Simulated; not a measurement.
**Two runs on KI**

System: KI (Amm2, 2 atoms in the cell).
Method of the first run: DFT PBEsol, scalar-relativistic, plane waves, PAW, no spin polarisation.

The structure derives from a Materials Project entry. Text and figures count atoms from 1; the logs count them from 0 in places.

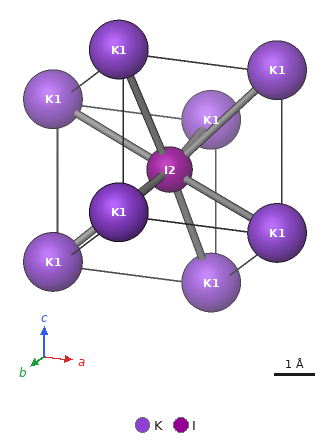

The structure as given in the input (ball-and-stick view of the cell of the calculation, seen at an oblique angle; atoms are numbered from 1 in the order of the input).

Input, the first run:
```yaml
crystal:
  lattice:
    - [4.29119666, 0.0, 0.0]
    - [0.0, 4.29119666, 0.0]
    - [0.0, 0.0, 4.29119666]
  atoms:
    - { symbol: K, position: [-0.0494342374, -0.0494342374, 0.0] }
    - { symbol: I, position: [0.5, 0.5, 0.5] }
basis:
  ecutwfc: 420
kpoints:
  mp_grid: { grid: [6, 6, 6] }
hamiltonian:
  xc: pbesol
scf:
  occupations: { method: gaussian, width: 0.05 }
output:
  forces: true
  stress: true
  eigenvalues: true
```

Hardware: 1 thread of an Arm (aarch64) CPU, shared host.

Output, shortened to warnings, some set-up lines, iterations and results (the first run):
```
Basis set: ecut = 420 eV, 1551 PW (Γ), exchange–correlation on 60×60×60 points (8 copies of the dense FFT grid, shifted against one another)
Symmetry: 4 space group operations
k-points: 52 of 216 (time reversal used)
Initial density: superposition of atomic densities (neutral atoms: chi_scale 0, normalization atom), corrected by the library's trained network
[...]
SCF iter   1: F=—  HF=-8951.138931 eV  |F-HF|=—  |Δ(HF+E_count)|=         —  Δρ=2.04e-3  dr2=3.33e-3  ethr=1.77e-3  ⟨swp⟩=8.0  Hψ=5337  notcnv=0
SCF iter   2: F=—  HF=-8951.137493 eV  |F-HF|=—  |Δ(HF+E_count)|=   1.44e-3  Δρ=1.07e-3  dr2=9.75e-4  ethr=1.28e-5  ⟨swp⟩=2.3  Hψ=1980  notcnv=0
SCF iter   3: F=—  HF=-8951.137664 eV  |F-HF|=—  |Δ(HF+E_count)|=   1.71e-4  Δρ=2.93e-4  dr2=8.02e-5  ethr=3.75e-6  ⟨swp⟩=2.0  Hψ=1560  notcnv=0
SCF iter   4: F=—  HF=-8951.137617 eV  |F-HF|=—  |Δ(HF+E_count)|=   4.66e-5  Δρ=9.64e-5  dr2=7.35e-6  ethr=3.08e-7  ⟨swp⟩=2.0  Hψ=1560  notcnv=0
SCF iter   5: F=—  HF=-8951.137626 eV  |F-HF|=—  |Δ(HF+E_count)|=   8.46e-6  Δρ=1.89e-5  dr2=5.14e-7  ethr=2.83e-8  ⟨swp⟩=2.0  Hψ=1560  notcnv=0
SCF iter   6: F=-8951.137626 eV  HF=-8951.137626 eV  |F-HF|=9.19e-9  |Δ(HF+E_count)|=   1.48e-7  Δρ=2.26e-6  dr2=3.83e-9  ethr=3.85e-10  ⟨swp⟩=7.1  Hψ=4450  notcnv=0
SCF 1 converged in 6 iterations: F = -8951.137626 eV  dr2 = 3.83e-9
SCF converged after 6 iterations
Free energy (F): -8951.137626 eV
Harris-Foulkes:  -8951.137626 eV  (|F-HF|=9.19e-9)
Internal energy: -8951.137626 eV  (E = F + TS)
E sigma→0 (E₀):  -8951.137626 eV
Fermi energy:    5.356914 eV
--- Per-component energies (eV) ---
  E_band       = -497.427179
  E_kinetic    = 442.978398
  E_local      = -2658.792173  (includes V_loc(G=0)·N_el)
  E_nonlocal   = -74.783183
  E_hartree    = 1266.477813
  E_xc         = -260.690885
  E_vxc        = -292.174019  (∫ρ·V_xc dr)
  E_paw        = -5499.031742  (= ΣΔE_a)
  E_vpaw       = -447.611325  (= ΣTr[D̂ρ^β])
  E_aug_tail   = 0.000023  (compensation charges beyond the density's cutoff)
  E_ewald      = -2167.815904
  E_core_change = 0.520027  (= ΣΔE_core)
  E_smearing   = -0.000000  (= −TS)
  E_closure    = 0.000000  (closes the sum)
  Σ components = -8951.137626   (vs F -8951.137626, Δ=0.00e0)
--- Forces (eV/Å), atoms counted from 1 ---
  atom   1  K      0.11777425     0.11777425     0.00000000
  atom   2  I     -0.11777841    -0.11777841     0.00000000
  max |Σ_I F_I| component: 4.16e-6 eV/Å
--- Stress (GPa, compression-positive) ---
       -0.291590       0.308826       0.000000
        0.308826      -0.291590       0.000000
        0.000000       0.000000      -0.247115
  P = ⅓ Tr σ = -0.2768 GPa (-2.768 kbar)
```

The second run used a changed input.

The two runs side by side:

| quantity | the first run | the second run |
| --- | --- | --- |
| outcome | converged | converged |
| free energy per atom (eV) | −4475.5688 | −4475.5787 |
| gap on the mesh (eV) | 3.22 | 3.19 |
| pressure (GPa) | −0.28 | −0.55 |
| largest force (eV/Å) | 0.167 | 0.053 |
| SCF iterations | 6 | 6 |
| irreducible k-points | 52 | 52 |
| plane waves at Γ | 1551 | 1551 |
| wall time (shared host) | 4.9 s | 4.9 s |

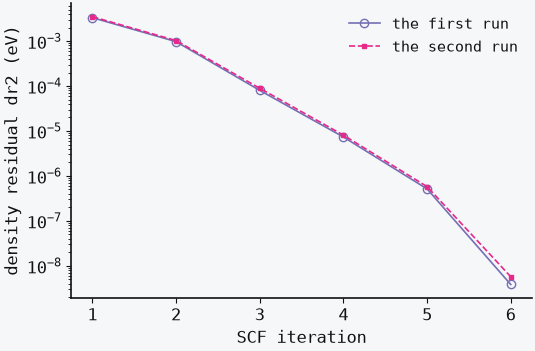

Convergence of the two runs: density residual dr2 against the SCF iteration. The first run takes 6 iterations in all, and the second run takes 6.

What was changed in the input?

The change (lines with − go, lines with + come):
```diff
-    - { symbol: K, position: [-0.0494342374, -0.0494342374, 0.0] }
+    - { symbol: K, position: [0.018537839, 0.018537839, 0.0] }
```

With the same functional and potentials, the second run lies 9.9 meV per atom lower. The gap on the mesh goes from 3.22 to 3.19 eV. The pressure goes from −0.28 to −0.55 GPa. The largest force goes from 0.167 to 0.053 eV/Å. The number of SCF iterations is the same.

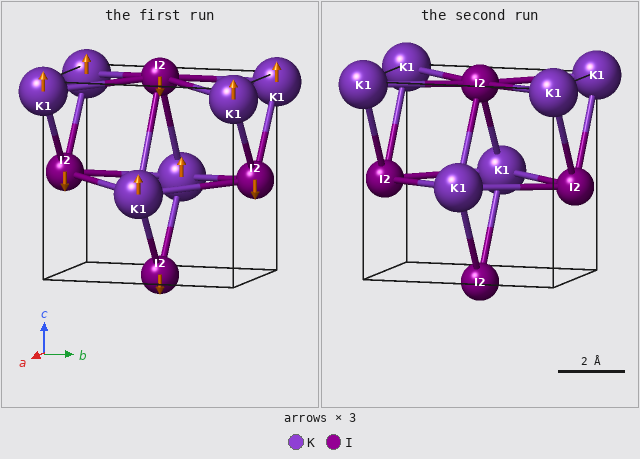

The two input geometries at one scale (ball-and-stick view of the cell 2 times as large as that of the calculation, set on its symmetry axes, seen slightly off an axis). The orange arrows on the first give the shifts of the atoms relative to the cell, magnified 3 times. The largest moves, 0.21 Å, are those of K1 and I2. By element the largest moves are K 0.21 Å, I 0.21 Å. The cell stays as it was. Among the contacts that change: K1–I2 3.965 → 3.625 Å.

Output, shortened to warnings, some set-up lines, iterations and results (the second run):
```
Basis set: ecut = 420 eV, 1551 PW (Γ), exchange–correlation on 60×60×60 points (8 copies of the dense FFT grid, shifted against one another)
Symmetry: 4 space group operations
k-points: 52 of 216 (time reversal used)
Initial density: superposition of atomic densities (neutral atoms: chi_scale 0, normalization atom), corrected by the library's trained network
[...]
SCF iter   1: F=—  HF=-8951.158763 eV  |F-HF|=—  |Δ(HF+E_count)|=         —  Δρ=2.05e-3  dr2=3.50e-3  ethr=1.77e-3  ⟨swp⟩=7.8  Hψ=5229  notcnv=0
SCF iter   2: F=—  HF=-8951.157276 eV  |F-HF|=—  |Δ(HF+E_count)|=   1.49e-3  Δρ=1.08e-3  dr2=1.03e-3  ethr=1.34e-5  ⟨swp⟩=2.1  Hψ=1925  notcnv=0
SCF iter   3: F=—  HF=-8951.157439 eV  |F-HF|=—  |Δ(HF+E_count)|=   1.63e-4  Δρ=3.04e-4  dr2=8.93e-5  ethr=3.97e-6  ⟨swp⟩=2.0  Hψ=1560  notcnv=0
SCF iter   4: F=—  HF=-8951.157387 eV  |F-HF|=—  |Δ(HF+E_count)|=   5.20e-5  Δρ=1.02e-4  dr2=8.09e-6  ethr=3.43e-7  ⟨swp⟩=2.0  Hψ=1560  notcnv=0
SCF iter   5: F=—  HF=-8951.157396 eV  |F-HF|=—  |Δ(HF+E_count)|=   8.64e-6  Δρ=2.00e-5  dr2=5.78e-7  ethr=3.11e-8  ⟨swp⟩=2.0  Hψ=1560  notcnv=0
SCF iter   6: F=-8951.157396 eV  HF=-8951.157396 eV  |F-HF|=5.05e-9  |Δ(HF+E_count)|=   7.42e-8  Δρ=2.80e-6  dr2=5.70e-9  ethr=3.85e-10  ⟨swp⟩=7.2  Hψ=4419  notcnv=0
SCF 1 converged in 6 iterations: F = -8951.157396 eV  dr2 = 5.70e-9
SCF converged after 6 iterations
Free energy (F): -8951.157396 eV
Harris-Foulkes:  -8951.157396 eV  (|F-HF|=5.05e-9)
Internal energy: -8951.157396 eV  (E = F + TS)
E sigma→0 (E₀):  -8951.157396 eV
Fermi energy:    5.365441 eV
--- Per-component energies (eV) ---
  E_band       = -497.478247
  E_kinetic    = 442.787696
  E_local      = -2649.545807  (includes V_loc(G=0)·N_el)
  E_nonlocal   = -74.822779
  E_hartree    = 1261.875512
  E_xc         = -260.616326
  E_vxc        = -292.073625  (∫ρ·V_xc dr)
  E_paw        = -5499.005233  (= ΣΔE_a)
  E_vpaw       = -447.571961  (= ΣTr[D̂ρ^β])
  E_aug_tail   = 0.000016  (compensation charges beyond the density's cutoff)
  E_ewald      = -2172.350503
  E_core_change = 0.520027  (= ΣΔE_core)
  E_smearing   = -0.000000  (= −TS)
  E_closure    = -0.000000  (closes the sum)
  Σ components = -8951.157396   (vs F -8951.157396, Δ=0.00e0)
--- Forces (eV/Å), atoms counted from 1 ---
  atom   1  K     -0.03716989    -0.03716989     0.00000000
  atom   2  I      0.03718939     0.03718939     0.00000000
  max |Σ_I F_I| component: 1.95e-5 eV/Å
--- Stress (GPa, compression-positive) ---
       -0.548381       0.043276       0.000000
        0.043276      -0.548381       0.000000
        0.000000       0.000000      -0.544768
  P = ⅓ Tr σ = -0.5472 GPa (-5.472 kbar)
```
